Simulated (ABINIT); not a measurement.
# Run report: PrS, phonon calculation (part 1 of 3)

The run: phonon calculation of PrS (2 atoms in the cell). Method and program: Kohn-Sham DFT of a periodic cell, LDA, DFT+U, JTH PAW LDA v2.0, spin-polarised (ABINIT 10.8.3).

The structure derives from an entry of the Crystallography Open Database. The run did not end well.

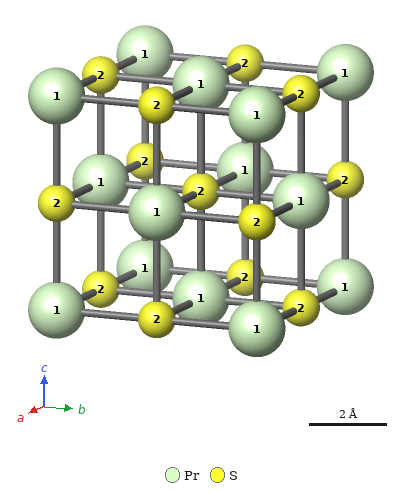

The input geometry (ball-and-stick view of the cell 4 times as large as that of the calculation, set on its symmetry axes, seen slightly off an axis; atoms are numbered from 1 in the order of the input).

### Outcome

- outcome: not converged
- space group (tolerance 0.01 Å): Fm-3m (225)
- electrons treated: 19
- free energy: −1594.2341 eV
- Fermi energy of the self-consistent step: 6.441 eV
- net moment of the cell: 2.57 μB
- pressure: −4.46 GPa
- largest force (length of the vector): under 0.001 eV/Å
- hardware: 1 thread of Arm Neoverse V2, 24 GiB of memory available, shared host
- wall time: 15 min
- peak memory: 0.38 GiB

The run did not converge. Its last values aren't those of a finished run. Notes on the run: was not enough SCF cycles. Points of doubt noted for this run: cutoff too low for stress; k mesh coarse for metal response.

### Input
```
# Datasets
ndtset 2

# Pseudopotentials
pp_dirpath "./"
pseudos "Pr.LDA_PW-JTH.xml, S.LDA_PW-JTH.xml"

# Structure
acell 4.0539845979 4.0539845979 4.0539845979 Angstrom
rprim
     0.0000000000     0.7071067812     0.7071067812
     0.7071067812     0.0000000000     0.7071067812
     0.7071067812     0.7071067812     0.0000000000
ntypat 2
znucl 59 16
natom 2
typat 1 2
xred
            0.0            0.0            0.0
            1/2            1/2            1/2

# Plane-wave basis
ecut 408.170794 eV
pawecutdg 30.0

# k points
ngkpt 4 4 4
nshiftk 4
shiftk
     0.5000000000     0.5000000000     0.5000000000
     0.5000000000     0.0000000000     0.0000000000
     0.0000000000     0.5000000000     0.0000000000
     0.0000000000     0.0000000000     0.5000000000

# Exchange and correlation
ixc 7

# Bands and occupations
nband 21
occopt 3
tsmear 0.05 eV

# Spin
nsppol 2
spinat
     0.0000000000     0.0000000000     2.0000000000
     0.0000000000     0.0000000000     0.0000000000

# DFT+U
usepawu 2
lpawu 3 -1
upawu 8.0 0.0 eV
jpawu 0.0 0.0 eV
dmatpuopt 1

# SCF cycle
nstep 80

# Output
prteig 0
prtebands 0
prtwf 0
prtden 0
prtpot 0

# Dataset 1: ground state
kptopt1 1
tolvrs1 1.0e-11
prtwf1 1
tolwfr1 1.0e-14
nbdbuf1 4
nline1 6

# Dataset 2: response at q = 0 to atomic displacements
rfphon2 1
rfatpol2 1 2
rfdir2 1 1 1
getwfk2 1
kptopt2 2
nqpt2 1
qpt2 0.0 0.0 0.0
tolvrs2 1.0e-8
```

Launched with:
```bash
abinit run.abi > log 2>&1
```

### What the program printed
```
.Version 10.8.3 of ABINIT
 DATASET    1 : space group Fm -3 m (#225); Bravais cF (face-center cubic)
================================================================================
 Values of the parameters that define the memory need for DATASET  1.
     intxc =       0    ionmov =       0      iscf =      17    lmnmax =      32
     lnmax =       8     mgfft =      30  mpssoang =       4    mqgrid =    3001
     natom =       2  nloc_mem =       2    nspden =       2   nspinor =       1
    nsppol =       2      nsym =      48    n1xccc =       1    ntypat =       2
    occopt =       3   xclevel =       1
       mpw =         899          nfft =       27000          nkpt =          10
 PAW method is used; the additional fine FFT grid is defined by:
   mgfftf=        40    nfftf =     64000
================================================================================
================================================================================

 DATASET    2 : space group Fm -3 m (#225); Bravais cF (face-center cubic)
================================================================================
 Values of the parameters that define the memory need for DATASET  2 (RF).
     intxc =       0      iscf =       7    lmnmax =      32     lnmax =       8
     mgfft =      30  mpssoang =       4    mqgrid =    3001     natom =       2
  nloc_mem =       2    nspden =       2   nspinor =       1    nsppol =       2
      nsym =      48    n1xccc =       1    ntypat =       2    occopt =       3
   xclevel =       1
      nfft =       27000          nkpt =         128
================================================================================
================================================================================

--------------------------------------------------------------------------------
------------- Echo of variables that govern the present computation ------------
--------------------------------------------------------------------------------
 -outvars: echo values of preprocessed input variables --------
            acell      7.6609206087E+00  7.6609206087E+00  7.6609206087E+00 Bohr
              amu      1.40907650E+02  3.20660000E+01
        dmatpuopt           1
             ecut      1.50000000E+01 Hartree
           getwfk1          0
           getwfk2          1
             iscf1         17
             iscf2          7
              ixc           7
           jdtset        1    2
                       outvar_i_n : Printing only first  50 k-points.
           kptopt1          1
           kptopt2          2
         kptrlatt        4   -4    4     -4    4    4     -4   -4    4
          kptrlen      4.33367113E+01
            lpawu           3      -1
            natom           2
            nband1         21
            nband2         21
           nbdbuf1          4
           nbdbuf2          2
           ndtset           2
            ngfft          30      30      30
          ngfftdg          40      40      40
             nkpt1         10
             nkpt2        128
            nline1          6
            nline2          4
             nqpt1          0
             nqpt2          1
           nspden           2
           nsppol           2
            nstep          80
             nsym          48
           ntypat           2
                       prtocc : prtvol=0, do not print more k-points.
                       1.000000  1.000000  1.000000  1.000000  1.000000  1.000000
                       1.000000  1.000000  1.000000  1.000000  0.000000  0.000000
                       0.000000  0.000000  0.000000  0.000000  0.000000  0.000000
                       0.000000  0.000000  0.000000
                       1.000000  1.000000  1.000000  1.000000  1.000000  1.000000
                       1.000000  1.000000  1.000000  1.000000  0.000000  0.000000
                       0.000000  0.000000  0.000000  0.000000  0.000000  0.000000
                       0.000000  0.000000  0.000000
                       1.000000  1.000000  1.000000  1.000000  1.000000  1.000000
                       1.000000  1.000000  1.000000  1.000000  0.000000  0.000000
                       0.000000  0.000000  0.000000  0.000000  0.000000  0.000000
                       0.000000  0.000000  0.000000
                       1.000000  1.000000  1.000000  1.000000  1.000000  1.000000
                       1.000000  1.000000  1.000000  1.000000  0.000000  0.000000
                       0.000000  0.000000  0.000000  0.000000  0.000000  0.000000
                       0.000000  0.000000  0.000000
                       1.000000  1.000000  1.000000  1.000000  1.000000  1.000000
                       1.000000  1.000000  1.000000  1.000000  0.000000  0.000000
                       0.000000  0.000000  0.000000  0.000000  0.000000  0.000000
                       0.000000  0.000000  0.000000
                       1.000000  1.000000  1.000000  1.000000  1.000000  1.000000
                       1.000000  1.000000  1.000000  1.000000  0.000000  0.000000
                       0.000000  0.000000  0.000000  0.000000  0.000000  0.000000
                       0.000000  0.000000  0.000000
                       1.000000  1.000000  1.000000  1.000000  1.000000  1.000000
                       1.000000  1.000000  1.000000  1.000000  0.000000  0.000000
                       0.000000  0.000000  0.000000  0.000000  0.000000  0.000000
                       0.000000  0.000000  0.000000
                       1.000000  1.000000  1.000000  1.000000  1.000000  1.000000
                       1.000000  1.000000  1.000000  1.000000  0.000000  0.000000
                       0.000000  0.000000  0.000000  0.000000  0.000000  0.000000
                       0.000000  0.000000  0.000000
                       1.000000  1.000000  1.000000  1.000000  1.000000  1.000000
                       1.000000  1.000000  1.000000  1.000000  0.000000  0.000000
                       0.000000  0.000000  0.000000  0.000000  0.000000  0.000000
                       0.000000  0.000000  0.000000
                       1.000000  1.000000  1.000000  1.000000  1.000000  1.000000
                       1.000000  1.000000  1.000000  1.000000  0.000000  0.000000
                       0.000000  0.000000  0.000000  0.000000  0.000000  0.000000
                       0.000000  0.000000  0.000000
                       1.000000  1.000000  1.000000  1.000000  1.000000  1.000000
                       1.000000  1.000000  1.000000  1.000000  0.000000  0.000000
                       0.000000  0.000000  0.000000  0.000000  0.000000  0.000000
                       0.000000  0.000000  0.000000
                       1.000000  1.000000  1.000000  1.000000  1.000000  1.000000
                       1.000000  1.000000  1.000000  1.000000  0.000000  0.000000
                       0.000000  0.000000  0.000000  0.000000  0.000000  0.000000
                       0.000000  0.000000  0.000000
                       1.000000  1.000000  1.000000  1.000000  1.000000  1.000000
                       1.000000  1.000000  1.000000  1.000000  0.000000  0.000000
                       0.000000  0.000000  0.000000  0.000000  0.000000  0.000000
                       0.000000  0.000000  0.000000
                       1.000000  1.000000  1.000000  1.000000  1.000000  1.000000
                       1.000000  1.000000  1.000000  1.000000  0.000000  0.000000
                       0.000000  0.000000  0.000000  0.000000  0.000000  0.000000
                       0.000000  0.000000  0.000000
                       1.000000  1.000000  1.000000  1.000000  1.000000  1.000000
                       1.000000  1.000000  1.000000  1.000000  0.000000  0.000000
                       0.000000  0.000000  0.000000  0.000000  0.000000  0.000000
                       0.000000  0.000000  0.000000
                       1.000000  1.000000  1.000000  1.000000  1.000000  1.000000
                       1.000000  1.000000  1.000000  1.000000  0.000000  0.000000
                       0.000000  0.000000  0.000000  0.000000  0.000000  0.000000
                       0.000000  0.000000  0.000000
                       1.000000  1.000000  1.000000  1.000000  1.000000  1.000000
                       1.000000  1.000000  1.000000  1.000000  0.000000  0.000000
                       0.000000  0.000000  0.000000  0.000000  0.000000  0.000000
                       0.000000  0.000000  0.000000
                       1.000000  1.000000  1.000000  1.000000  1.000000  1.000000
                       1.000000  1.000000  1.000000  1.000000  0.000000  0.000000
                       0.000000  0.000000  0.000000  0.000000  0.000000  0.000000
                       0.000000  0.000000  0.000000
                       1.000000  1.000000  1.000000  1.000000  1.000000  1.000000
                       1.000000  1.000000  1.000000  1.000000  0.000000  0.000000
                       0.000000  0.000000  0.000000  0.000000  0.000000  0.000000
                       0.000000  0.000000  0.000000
                       1.000000  1.000000  1.000000  1.000000  1.000000  1.000000
                       1.000000  1.000000  1.000000  1.000000  0.000000  0.000000
                       0.000000  0.000000  0.000000  0.000000  0.000000  0.000000
                       0.000000  0.000000  0.000000
                       1.000000  1.000000  1.000000  1.000000  1.000000  1.000000
                       1.000000  1.000000  1.000000  1.000000  0.000000  0.000000
                       0.000000  0.000000  0.000000  0.000000  0.000000  0.000000
                       0.000000  0.000000  0.000000
                       1.000000  1.000000  1.000000  1.000000  1.000000  1.000000
                       1.000000  1.000000  1.000000  1.000000  0.000000  0.000000
                       0.000000  0.000000  0.000000  0.000000  0.000000  0.000000
                       0.000000  0.000000  0.000000
                       1.000000  1.000000  1.000000  1.000000  1.000000  1.000000
                       1.000000  1.000000  1.000000  1.000000  0.000000  0.000000
                       0.000000  0.000000  0.000000  0.000000  0.000000  0.000000
                       0.000000  0.000000  0.000000
                       1.000000  1.000000  1.000000  1.000000  1.000000  1.000000
                       1.000000  1.000000  1.000000  1.000000  0.000000  0.000000
                       0.000000  0.000000  0.000000  0.000000  0.000000  0.000000
                       0.000000  0.000000  0.000000
                       1.000000  1.000000  1.000000  1.000000  1.000000  1.000000
                       1.000000  1.000000  1.000000  1.000000  0.000000  0.000000
                       0.000000  0.000000  0.000000  0.000000  0.000000  0.000000
                       0.000000  0.000000  0.000000
                       1.000000  1.000000  1.000000  1.000000  1.000000  1.000000
                       1.000000  1.000000  1.000000  1.000000  0.000000  0.000000
                       0.000000  0.000000  0.000000  0.000000  0.000000  0.000000
                       0.000000  0.000000  0.000000
                       1.000000  1.000000  1.000000  1.000000  1.000000  1.000000
                       1.000000  1.000000  1.000000  1.000000  0.000000  0.000000
                       0.000000  0.000000  0.000000  0.000000  0.000000  0.000000
                       0.000000  0.000000  0.000000
                       1.000000  1.000000  1.000000  1.000000  1.000000  1.000000
                       1.000000  1.000000  1.000000  1.000000  0.000000  0.000000
                       0.000000  0.000000  0.000000  0.000000  0.000000  0.000000
                       0.000000  0.000000  0.000000
                       1.000000  1.000000  1.000000  1.000000  1.000000  1.000000
                       1.000000  1.000000  1.000000  1.000000  0.000000  0.000000
                       0.000000  0.000000  0.000000  0.000000  0.000000  0.000000
                       0.000000  0.000000  0.000000
                       1.000000  1.000000  1.000000  1.000000  1.000000  1.000000
                       1.000000  1.000000  1.000000  1.000000  0.000000  0.000000
                       0.000000  0.000000  0.000000  0.000000  0.000000  0.000000
                       0.000000  0.000000  0.000000
                       1.000000  1.000000  1.000000  1.000000  1.000000  1.000000
                       1.000000  1.000000  1.000000  1.000000  0.000000  0.000000
                       0.000000  0.000000  0.000000  0.000000  0.000000  0.000000
                       0.000000  0.000000  0.000000
                       1.000000  1.000000  1.000000  1.000000  1.000000  1.000000
                       1.000000  1.000000  1.000000  1.000000  0.000000  0.000000
                       0.000000  0.000000  0.000000  0.000000  0.000000  0.000000
                       0.000000  0.000000  0.000000
                       1.000000  1.000000  1.000000  1.000000  1.000000  1.000000
                       1.000000  1.000000  1.000000  1.000000  0.000000  0.000000
                       0.000000  0.000000  0.000000  0.000000  0.000000  0.000000
                       0.000000  0.000000  0.000000
                       1.000000  1.000000  1.000000  1.000000  1.000000  1.000000
                       1.000000  1.000000  1.000000  1.000000  0.000000  0.000000
                       0.000000  0.000000  0.000000  0.000000  0.000000  0.000000
                       0.000000  0.000000  0.000000
                       1.000000  1.000000  1.000000  1.000000  1.000000  1.000000
                       1.000000  1.000000  1.000000  1.000000  0.000000  0.000000
                       0.000000  0.000000  0.000000  0.000000  0.000000  0.000000
                       0.000000  0.000000  0.000000
                       1.000000  1.000000  1.000000  1.000000  1.000000  1.000000
                       1.000000  1.000000  1.000000  1.000000  0.000000  0.000000
                       0.000000  0.000000  0.000000  0.000000  0.000000  0.000000
                       0.000000  0.000000  0.000000
                       1.000000  1.000000  1.000000  1.000000  1.000000  1.000000
                       1.000000  1.000000  1.000000  1.000000  0.000000  0.000000
                       0.000000  0.000000  0.000000  0.000000  0.000000  0.000000
                       0.000000  0.000000  0.000000
                       1.000000  1.000000  1.000000  1.000000  1.000000  1.000000
                       1.000000  1.000000  1.000000  1.000000  0.000000  0.000000
                       0.000000  0.000000  0.000000  0.000000  0.000000  0.000000
                       0.000000  0.000000  0.000000
                       1.000000  1.000000  1.000000  1.000000  1.000000  1.000000
                       1.000000  1.000000  1.000000  1.000000  0.000000  0.000000
                       0.000000  0.000000  0.000000  0.000000  0.000000  0.000000
                       0.000000  0.000000  0.000000
                       1.000000  1.000000  1.000000  1.000000  1.000000  1.000000
```
